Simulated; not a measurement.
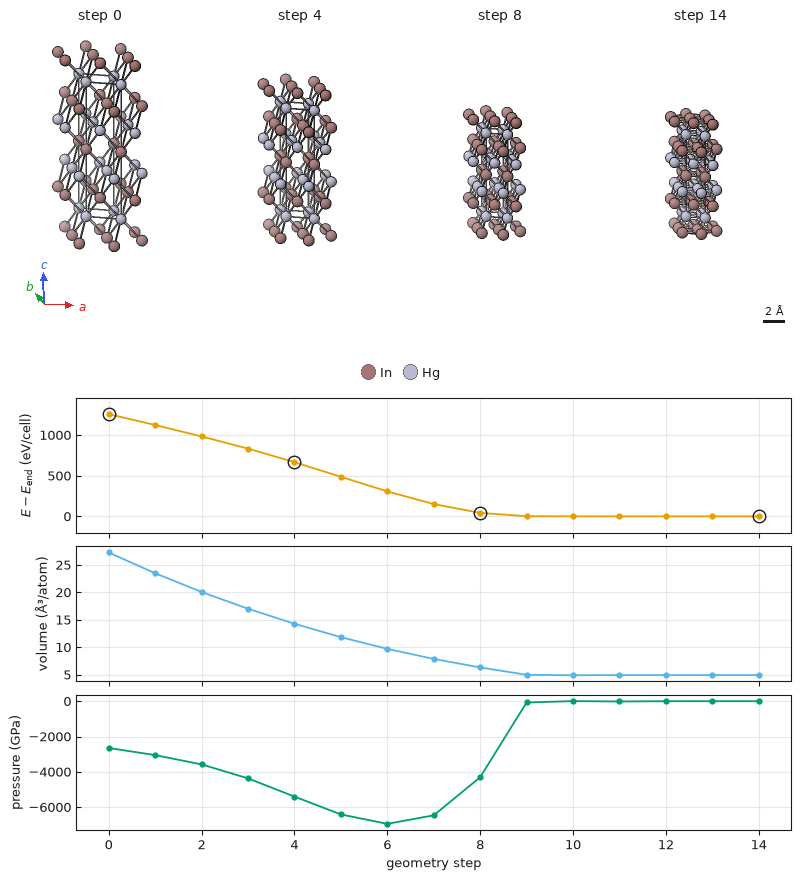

Frames of a relaxation of crystalline InHg (set up in R-3m), marked on the history of the run. Style: ball-and-stick. Shown: the conventional cell (3 times the calculation's cell), slightly off an axis. Lengths and directions refer to the drawn axes.

Theory: DFT PBE, scalar-relativistic, plane waves, PAW; settings changed.

Input
```yaml
crystal:
  lattice:
    - [1.8473006562, 1.0665395311, 4.6115250083]
    - [-1.8473006562, 1.0665395311, 4.6115250083]
    - [0.0, -2.1330790623, 4.6115250083]
  atoms:
    - { symbol: In, position: [0.5, 0.5, 0.5] }
    - { symbol: Hg, position: [0.0, 0.0, 0.0] }
basis:
  ecutwfc: "50 eV"
kpoints:
  mp_grid: { grid: [12, 12, 12] }
hamiltonian:
  xc: pbe
scf:
  occupations: { method: gaussian, width: 0.1 }
  max_iter: 60
output:
  forces: true
  eigenvalues: true
  stress: true
relax:
  adjacent_minimum: "off"
  f_tol: 0.005
  max_steps: 80
  cell: { stress_tol: 0.05 }
```

Command:
```bash
dft run input.yaml --threads 1 --pin off --max-ram 2560MiB --backend cpu --events-out ev --progress --plain --runs-dir out
```

### Describe the path.

The relaxation's steps had converged, but the run as a whole did not end as converged. The input was poor on purpose: a cutoff far too low. After 14 geometry steps the energy has fallen by 1257.723 eV per cell of the calculation. All forces vanish by symmetry, so only the cell relaxes. The pressure goes from −2648.75 to 0.00 GPa. No atom moves by more than 0.005 Å relative to the cell. The drawn cell changes as follows: a = b 3.695 → 2.016 Å (−45.4 %), c 13.835 → 8.403 Å (−39.3 %); the volume changes by −81.9 %. Near-neighbour distances that change, for instance: In1–Hg2 4.849 → 2.717 Å, Hg2–Hg2 3.695 → 2.016 Å, In1–In1 3.695 → 2.016 Å, In1–Hg2 (another image) 3.141 → 1.821 Å. Bond angles that change, for instance: Hg2–In1–Hg2 72.0° → 67.2°, In1–Hg2–In1 108.0° → 112.8°, In1–Hg2–In1 72.0° → 67.2°. The space group stays R-3m (No. 166). The run took 22 s on 1 thread of Arm Neoverse V2, with other jobs on the host, peak memory 0.28 GiB. From step 0 to 4: volume −47.6 %, energy −590.571 eV per cell of the calculation. From step 4 to 8: volume −55.7 %, energy −624.143 eV per cell of the calculation. From step 8 to 14: volume −22.0 %, energy −43.010 eV per cell of the calculation.

| step | E − E(0), meV/atom | pressure, GPa | volume, Å³/atom |
| --- | --- | --- | --- |
| 0 | 0.00 | -2648.75 | 27.257 |
| 1 | -66978.51 | -3052.58 | 23.479 |
| 2 | -137132.12 | -3579.60 | 20.068 |
| 3 | -212256.59 | -4370.18 | 17.013 |
| 4 | -295285.30 | -5400.80 | 14.278 |
| 5 | -385518.90 | -6412.37 | 11.838 |
| 6 | -475083.75 | -6945.89 | 9.706 |
| 7 | -553217.95 | -6463.96 | 7.874 |
| 8 | -607356.56 | -4307.77 | 6.323 |
| 9 | -627916.46 | -72.69 | 4.984 |
| 10 | -628609.45 | 5.58 | 4.904 |
| 11 | -628858.39 | -15.59 | 4.935 |
| 12 | -628861.66 | 0.75 | 4.929 |
| 13 | -628861.66 | -0.09 | 4.929 |
| 14 | -628861.66 | 0.00 | 4.929 |

Limits of the set-up: the cutoff lies below the recommended one.
